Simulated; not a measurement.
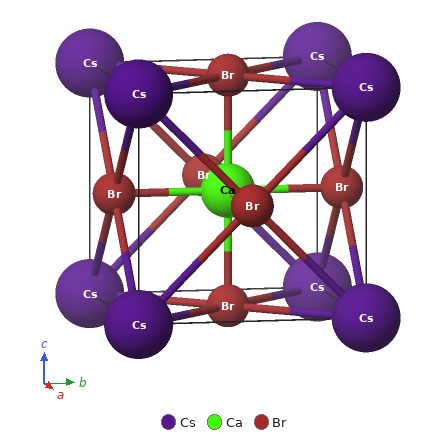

We look at a ball-and-stick model of the crystal slightly off an axis. Atoms at the boundary of the conventional unit cell (the box) are drawn once for each face, edge or corner they touch. Cell: a = 5.77 Å, b = 5.77 Å, c = 5.77 Å, α = 90.00°, β = 90.00°, γ = 90.00°.

The model was built from a structure listed in the Materials Project. Earlier steps of the study may have refined or changed the cell and positions. The program was used for an electronic-structure calculation on it.

### What can be read from this drawing?

The formula is CsCaBr3. The space group is Pm-3m (No. 221); the lattice is primitive cubic. The arrangement is known as cubic perovskite. Atoms per cell: 5 (1 Cs, 1 Ca, 3 Br). The neighbours of Cs are twelve Br in a cuboctahedral arrangement at about 4.1 Å. The coordination shell of Ca holds six Br in an octahedral arrangement at about 2.9 Å. The coordination shell of Br holds four Cs and two Ca in a distorted octahedral arrangement (about 4.1 Å to Cs, 2.9 Å to Ca). The bonds build a three-dimensional framework.

Level of theory: DFT PBE, scalar-relativistic, plane waves, PAW. Settings were plane-wave cutoff 420 eV, a 4×4×4 k-point grid, Gaussian smearing of 0.02 eV, no spin polarisation.

### What is the band gap, if any?

An insulator at this level, with a gap of 4.39 eV, indirect.

### What does a Bader analysis give?

Cs +0.87 e; Ca +1.52 e; Br -0.80 e.

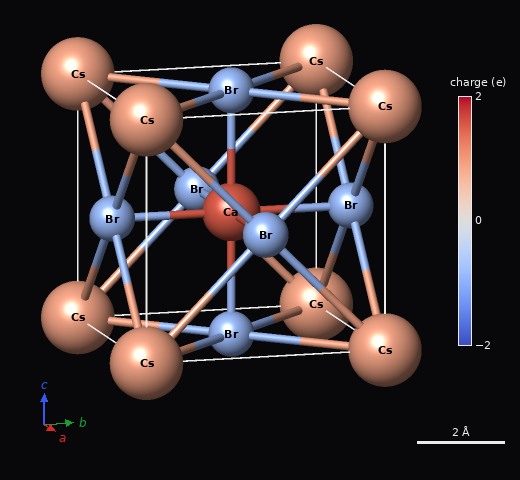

The atoms coloured by those charges. The run's cell of 5 atoms is drawn.

### Is this the optimised geometry for these settings?

Yes. All forces vanish to within 0.01 eV/Å. The pressure is 0.0 GPa, close to zero.

The PBE single point behind this (5 atoms in its input) took 42 s (wall time) on one thread of Intel Xeon Platinum 8375C (Ice Lake). Launch command: `dft run input.yaml --threads 1 --pin off --max-ram 2560MiB --backend cpu --events-out ev --progress --plain --runs-dir out`. The host was shared with other jobs. The program was a development build.
